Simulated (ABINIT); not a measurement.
**Optical-spectrum calculation, with input and output: MnSe (part 1 of 2)**

- system: MnSe (F-43m, 2 atoms in the cell)
- method: Kohn-Sham DFT of a periodic cell, LDA, PseudoDojo NC SR LDA v0.4.1 standard, spin-polarised (ABINIT 10.8.3)

The structure derives from an entry of the Crystallography Open Database.

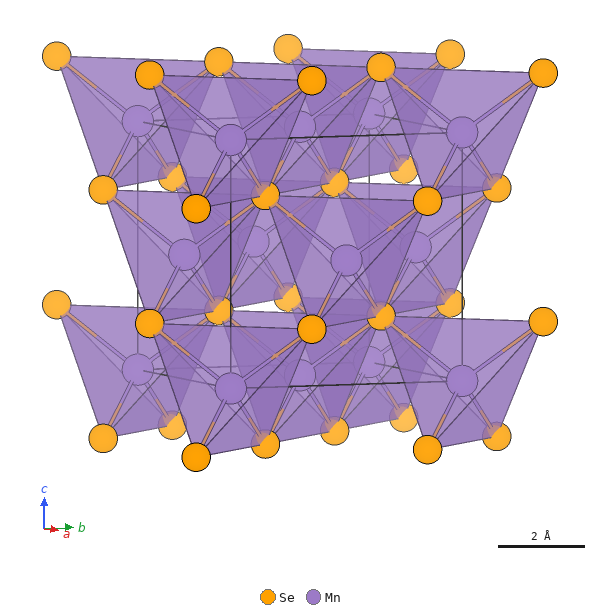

Fig. 1: The input geometry (polyhedral view of the cell 4 times as large as that of the calculation, set on its symmetry axes, seen at an oblique angle; polyhedra are completed across the faces of the cell). An atom can appear more than once, as a periodic image.

**Summary**

| quantity | value |
| --- | --- |
| outcome | converged |
| space group (tolerance 0.01 Å) | F-43m (216) |
| electrons treated | 31 |
| free energy | −6258.1433 eV |
| Fermi energy | 4.427 eV |
| net moment of the cell | 4.80 μB |
| pressure | −3.10 GPa |
| largest force (length of the vector) | under 0.001 eV/Å |
| hardware | 1 thread of Arm Neoverse V2, 24 GiB of memory available, shared host |
| wall time | 13 min |
| peak memory | 4.4 GiB |

Points of doubt noted for this run: no intraband term.

**Input file**
```
# Datasets
ndtset 3

# Pseudopotentials
pp_dirpath "./"
pseudos "Se.upf, Mn.upf"

# Structure
acell 7.7769060755 7.7769060755 7.7769060755
rprim
     0.0000000000     0.7071067812     0.7071067812
     0.7071067812     0.0000000000     0.7071067812
     0.7071067812     0.7071067812     0.0000000000
ntypat 2
znucl 34 25
natom 2
typat 1 2
xred
            3/4            3/4            3/4
            0.0            0.0            0.0

# Plane-wave basis
ecut 46.0

# k points
ngkpt 6 6 6
nshiftk 4
shiftk
     0.5000000000     0.5000000000     0.5000000000
     0.5000000000     0.0000000000     0.0000000000
     0.0000000000     0.5000000000     0.0000000000
     0.0000000000     0.0000000000     0.5000000000
istwfk *1

# Exchange and correlation
ixc 7

# Bands and occupations
occopt 3
tsmear 0.00183747

# Spin
nsppol 2
spinat
     0.0000000000     0.0000000000     0.0000000000
     0.0000000000     0.0000000000     4.0000000000

# SCF cycle
nstep 80

# Output
iomode 3
prteig 0
prtebands 0

# Dataset 1: ground state
nband1 21
tolvrs1 1.0e-12
prtden1 1
prtwf1 0
kptopt1 1

# Dataset 2: empty bands at fixed density
iscf2 -3
getden2 1
nband2 32
nbdbuf2 4
tolwfr2 1.0e-12
nstep2 120
prtden2 0
kptopt2 1

# Dataset 3: wave functions and velocity matrix elements in the full zone
optdriver3 8
wfk_task3 "wfk_optics_fullbz"
getwfk3 2
nband3 28
kptopt3 1
prtevk3 1
inclvkb3 2
```

**File optic.abi**
```
&FILES
 ddkfile_1 = 'runo_DS3_1_EVK.nc',
 ddkfile_2 = 'runo_DS3_2_EVK.nc',
 ddkfile_3 = 'runo_DS3_3_EVK.nc',
 wfkfile = 'runo_DS3_WFK.nc'
/
&PARAMETERS
 broadening = 0.005512,
 domega = 0.002,
 maxomega = 0.8,
 scissor = 0.000000,
 tolerance = 0.002
/
&COMPUTATIONS
 num_lin_comp = 1,
 lin_comp = 11,
 num_nonlin_comp = 0
/
```

Launched with:
```bash
abinit run.abi > log 2>&1
optic optic.abi > optic.log 2>&1
```

**Output**
```
.Version 10.8.3 of ABINIT
 DATASET    1 : space group F-4 3 m (#216); Bravais cF (face-center cubic)
================================================================================
 Values of the parameters that define the memory need for DATASET  1.
     intxc =       0    ionmov =       0      iscf =       7    lmnmax =       6
     lnmax =       6     mgfft =      48  mpssoang =       3    mqgrid =    3001
     natom =       2  nloc_mem =       1    nspden =       2   nspinor =       1
    nsppol =       2      nsym =      24    n1xccc =    2501    ntypat =       2
    occopt =       3   xclevel =       1
       mpw =        4975          nfft =      110592          nkpt =          28
================================================================================
================================================================================

 DATASET    2 : space group F-4 3 m (#216); Bravais cF (face-center cubic)
================================================================================
 Values of the parameters that define the memory need for DATASET  2.
     intxc =       0    ionmov =       0      iscf =      -3    lmnmax =       6
     lnmax =       6     mgfft =      48  mpssoang =       3    mqgrid =    3001
     natom =       2  nloc_mem =       1    nspden =       2   nspinor =       1
    nsppol =       2      nsym =      24    n1xccc =    2501    ntypat =       2
    occopt =       3   xclevel =       1
       mpw =        4975          nfft =      110592          nkpt =          28
================================================================================
================================================================================

 DATASET    3 : space group F-4 3 m (#216); Bravais cF (face-center cubic)
================================================================================
 Values of the parameters that define the memory need for DATASET  3.
     intxc =       0    ionmov =       0      iscf =       7    lmnmax =       6
     lnmax =       6     mgfft =      48  mpssoang =       3    mqgrid =    3001
     natom =       2  nloc_mem =       1    nspden =       2   nspinor =       1
    nsppol =       2      nsym =      24    n1xccc =    2501    ntypat =       2
    occopt =       3   xclevel =       1
       mpw =        4975          nfft =      110592          nkpt =          28
================================================================================
================================================================================

--------------------------------------------------------------------------------
------------- Echo of variables that govern the present computation ------------
--------------------------------------------------------------------------------
 -outvars: echo values of preprocessed input variables --------
            acell      7.7769060755E+00  7.7769060755E+00  7.7769060755E+00 Bohr
              amu      7.89600000E+01  5.49380500E+01
             ecut      4.60000000E+01 Hartree
           getden1          0
           getden2          1
           getden3          0
           getwfk1          0
           getwfk2          0
           getwfk3          2
             iscf1          7
             iscf2         -3
             iscf3          7
              ixc           7
           jdtset        1    2    3
         kptrlatt        6   -6    6     -6    6    6     -6   -6    6
          kptrlen      6.59892363E+01
            natom           2
            nband1         21
            nband2         32
            nband3         28
           nbdbuf1          0
           nbdbuf2          4
           nbdbuf3          0
           ndtset           3
            ngfft          48      48      48
             nkpt          28
           nspden           2
           nsppol           2
            nstep1         80
            nstep2        120
            nstep3         80
             nsym          24
           ntypat           2
           occopt           3
        optdriver1          0
        optdriver2          0
        optdriver3          8
           prtden1          1
           prtden2          0
           prtden3          1
        prtebands           0
           prteig           0
           prtevk1          0
           prtevk2          0
           prtevk3          1
            prtwf1          0
            prtwf2          1
            prtwf3          1
            rprim      0.0000000000E+00  7.0710678120E-01  7.0710678120E-01
                       7.0710678120E-01  0.0000000000E+00  7.0710678120E-01
                       7.0710678120E-01  7.0710678120E-01  0.0000000000E+00
           shiftk      5.00000000E-01  5.00000000E-01  5.00000000E-01
          spgroup         216
           spinat      0.0000000000E+00  0.0000000000E+00  0.0000000000E+00
                       0.0000000000E+00  0.0000000000E+00  4.0000000000E+00
           tolvrs1     1.00000000E-12
           tolvrs2     0.00000000E+00
           tolvrs3     0.00000000E+00
           tolwfr1     0.00000000E+00
           tolwfr2     1.00000000E-12
           tolwfr3     0.00000000E+00
           tsmear      1.83747000E-03 Hartree
            typat      1  2
         wfk_task1          0
         wfk_task2          0
         wfk_task3          7
           xangst      4.3649999971E+00  4.3649999971E+00  4.3649999971E+00
                       0.0000000000E+00  0.0000000000E+00  0.0000000000E+00
            xcart      8.2486545341E+00  8.2486545341E+00  8.2486545341E+00
                       0.0000000000E+00  0.0000000000E+00  0.0000000000E+00
             xred      7.5000000000E-01  7.5000000000E-01  7.5000000000E-01
                       0.0000000000E+00  0.0000000000E+00  0.0000000000E+00
            znucl       34.00000   25.00000

================================================================================

 chkinp: Checking input parameters for consistency, jdtset=   1.

 chkinp: Checking input parameters for consistency, jdtset=   2.

 chkinp: Checking input parameters for consistency, jdtset=   3.

================================================================================
== DATASET  1 ==================================================================

--- !DatasetInfo
iteration_state: {dtset: 1, }
dimensions: {natom: 2, nkpt: 28, mband: 21, nsppol: 2, nspinor: 1, nspden: 2, mpw: 4975, }
cutoff_energies: {ecut:  46.0, pawecutdg:  -1.0, }
electrons: {nelect:   3.10000000E+01, charge:   0.00000000E+00, occopt:   3.00000000E+00, tsmear:   1.83747000E-03, }
meta: {optdriver: 0, ionmov: 0, optcell: 0, iscf: 7, paral_kgb: 0, }
...

 Exchange-correlation functional for the present dataset will be:
  LDA: Perdew-Wang 92 LSD fit to Ceperley-Alder data - ixc=7
  J.P.Perdew and Y.Wang, PRB 45, 13244 (1992)

 Real(R)+Recip(G) space primitive vectors, cartesian coordinates (Bohr,Bohr^-1):
 R(1)=  0.0000000  5.4991030  5.4991030  G(1)= -0.0909239  0.0909239  0.0909239
 R(2)=  5.4991030  0.0000000  5.4991030  G(2)=  0.0909239 -0.0909239  0.0909239
 R(3)=  5.4991030  5.4991030  0.0000000  G(3)=  0.0909239  0.0909239 -0.0909239
 Unit cell volume ucvol=  3.3258723E+02 bohr^3
 Angles (23,13,12)=  6.00000000E+01  6.00000000E+01  6.00000000E+01 degrees

 getcut: wavevector=  0.0000  0.0000  0.0000  ngfft=  48  48  48
         ecut(hartree)=     46.000   => boxcut(ratio)=   2.02158

--- Pseudopotential description ------------------------------------------------
- pspini: atom type   1  psp file is ./Se.upf
  34.00000  16.00000  180309                  znucl, zion, pspdat
12 -1012 2 -1 1198                            pspcod,pspxc,lmax,lloc,mmax
     nproj     2     2     2

- pspini: atom type   2  psp file is ./Mn.upf
  25.00000  15.00000  201201                  znucl, zion, pspdat
12 -1012 2 -1 1430                            pspcod,pspxc,lmax,lloc,mmax
     nproj     2     2     2

   1.38611693E+03                                ecore*ucvol(ha*bohr**3)
--------------------------------------------------------------------------------

================================================================================

--- !BeginCycle
iteration_state: {dtset: 1, }
solver: {iscf: 7, nstep: 80, nline: 4, wfoptalg: 0, }
tolerances: {tolvrs: 1.00E-12, }
...

     iter   Etot(hartree)      deltaE(h)  residm     vres2   difmagsph maxmagsph
 ETOT  1  -229.29065132329    -2.293E+02 1.277E+00 1.043E+03 1.554E+00 1.554E+00
 ETOT  2  -225.25981973650     4.031E+00 8.080E-02 5.723E+04 1.111E+00 4.426E-01
 ETOT  3  -229.79288660977    -4.533E+00 3.107E-02 2.152E+03 2.037E+00 2.480E+00
 ETOT  4  -229.92463893882    -1.318E-01 4.251E-03 5.598E+02 5.679E-01 3.048E+00
 ETOT  5  -229.95705239386    -3.241E-02 2.172E-03 2.352E+02 3.128E-01 3.361E+00
 ETOT  6  -229.97648719489    -1.943E-02 2.215E-03 8.536E+01 5.070E-01 3.868E+00
 ETOT  7  -229.98103236970    -4.545E-03 6.936E-04 2.442E+01 1.212E-01 3.989E+00
 ETOT  8  -229.98239501204    -1.363E-03 4.396E-04 1.373E+00 2.031E-02 3.968E+00
 ETOT  9  -229.98251275104    -1.177E-04 2.359E-04 1.808E-01 2.436E-02 3.993E+00
 ETOT 10  -229.98251401901    -1.268E-06 1.880E-04 1.591E-01 2.238E-03 3.991E+00
 ETOT 11  -229.98252360318    -9.584E-06 1.472E-04 1.617E-02 1.298E-03 3.992E+00
 ETOT 12  -229.98252456190    -9.587E-07 1.336E-04 7.993E-04 6.694E-04 3.991E+00
 ETOT 13  -229.98252461167    -4.977E-08 8.544E-05 6.587E-05 1.756E-04 3.991E+00
 ETOT 14  -229.98252461566    -3.988E-09 9.293E-05 3.921E-07 1.137E-04 3.991E+00
 ETOT 15  -229.98252461570    -3.837E-11 4.783E-05 6.709E-09 6.983E-06 3.991E+00
 ETOT 16  -229.98252461571    -1.353E-11 5.411E-05 9.010E-10 2.141E-06 3.991E+00
 ETOT 17  -229.98252461571     2.530E-12 2.646E-05 2.258E-11 8.366E-08 3.991E+00
 ETOT 18  -229.98252461570     6.139E-12 3.633E-05 8.412E-13 5.039E-08 3.991E+00

 At SCF step   18       vres2   =  8.41E-13 < tolvrs=  1.00E-12 =>converged.

 Cartesian components of stress tensor (hartree/bohr^3)
  sigma(1 1)=  1.05509276E-04  sigma(3 2)=  0.00000000E+00
  sigma(2 2)=  1.05509276E-04  sigma(3 1)=  0.00000000E+00
  sigma(3 3)=  1.05509276E-04  sigma(2 1)=  0.00000000E+00

--- !ResultsGS
iteration_state: {dtset: 1, }
comment   : Summary of ground state results
lattice_vectors:
- [  0.0000000,   5.4991030,   5.4991030, ]
- [  5.4991030,   0.0000000,   5.4991030, ]
- [  5.4991030,   5.4991030,   0.0000000, ]
lattice_lengths: [   7.77691,    7.77691,    7.77691, ]
lattice_angles: [ 60.000,  60.000,  60.000, ] # degrees, (23, 13, 12)
lattice_volume:   3.3258723E+02
convergence: {deltae:  6.139E-12, res2:  8.412E-13, residm:  3.633E-05, diffor: null, }
etotal    :  -2.29982525E+02
entropy   :   0.00000000E+00
fermie    :   1.62704886E-01
cartesian_stress_tensor: # hartree/bohr^3
- [  1.05509276E-04,   0.00000000E+00,   0.00000000E+00, ]
- [  0.00000000E+00,   1.05509276E-04,   0.00000000E+00, ]
- [  0.00000000E+00,   0.00000000E+00,   1.05509276E-04, ]
pressure_GPa:  -3.1042E+00
xred      :
- [  7.5000E-01,   7.5000E-01,   7.5000E-01, Se]
- [  0.0000E+00,   0.0000E+00,   0.0000E+00, Mn]
cartesian_forces: # hartree/bohr
- [ -3.06032322E-30,   0.00000000E+00,   3.06032322E-30, ]
- [  3.06032322E-30,   0.00000000E+00,  -3.06032322E-30, ]
force_length_stats: {min:   4.32795060E-30, max:   4.32795060E-30, mean:   4.32795060E-30, }
...

 Integrated electronic and magnetization densities in atomic spheres:
```
